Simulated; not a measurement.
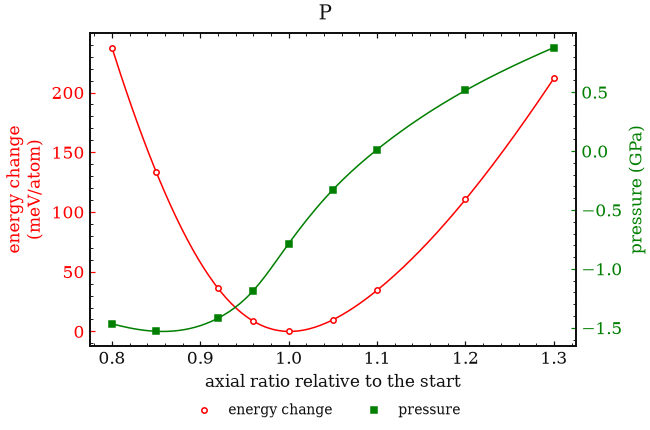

Energy change and pressure against relative axial ratio for P, space group Imma (No. 74).

The energy change is 238 meV/atom at relative axial ratio 0.80 and 212 meV/atom at 1.30; the lowest computed point is at relative axial ratio 1.00 (0 meV/atom), and no other minimum shows. The pressure goes from −1.466 GPa at relative axial ratio 0.80 to 0.879 GPa at 1.30, not monotonically, with a low of −1.530 GPa at 0.85, and changes sign near 1.10.

Computed with an electronic-structure code: deformation of a crystal at fixed volume, lengths along the axis scaled against those across it, fractional coordinates fixed, by plane-wave density functional theory with PAW datasets, free energies less that of the undisturbed cell, pressure positive in compression; scalar-relativistic. Level: PBEsol, no spin polarisation.

| setting | value |
| --- | --- |
| wave cutoff | 420 eV |
| k mesh | 20×20×20 |
| occupations | Gaussian |
| smearing width | 0.15 eV |
| k shift | (0, 0, 0) (mesh steps) |
| start | as given |
| path | axial |
| axis direction | (0, 0, 1) (Cartesian unit vector) |

The given structure:
```xyz
2
Lattice="-1.6915 2.5152 1.8589 1.6915 -2.5152 1.8589 1.6915 2.5152 -1.8589" Properties=species:S:1:pos:R:3 pbc="T T T"
P     0.0000    3.7727    0.1982
P     1.6915   -1.2576    1.6607
```

Caveats: reference crystal is not relaxed; the atomic fractions, and in a volume scan the shape, are frozen while scaling, which makes layered, chain and framework solids too stiff.

Cost: 9 of the runs behind this (PBEsol single point; inputs of 2 atoms) took 16 to 35 s of wall time each (median 22 s), on one thread of Intel Xeon Platinum 8488C (Sapphire Rapids). Launch command: `dft run input.yaml --threads 1 --pin off --max-ram 2560MiB --backend cpu --events-out ev --progress --plain --runs-dir out`. The hosts were shared, so the times are rough. The program was a development build.
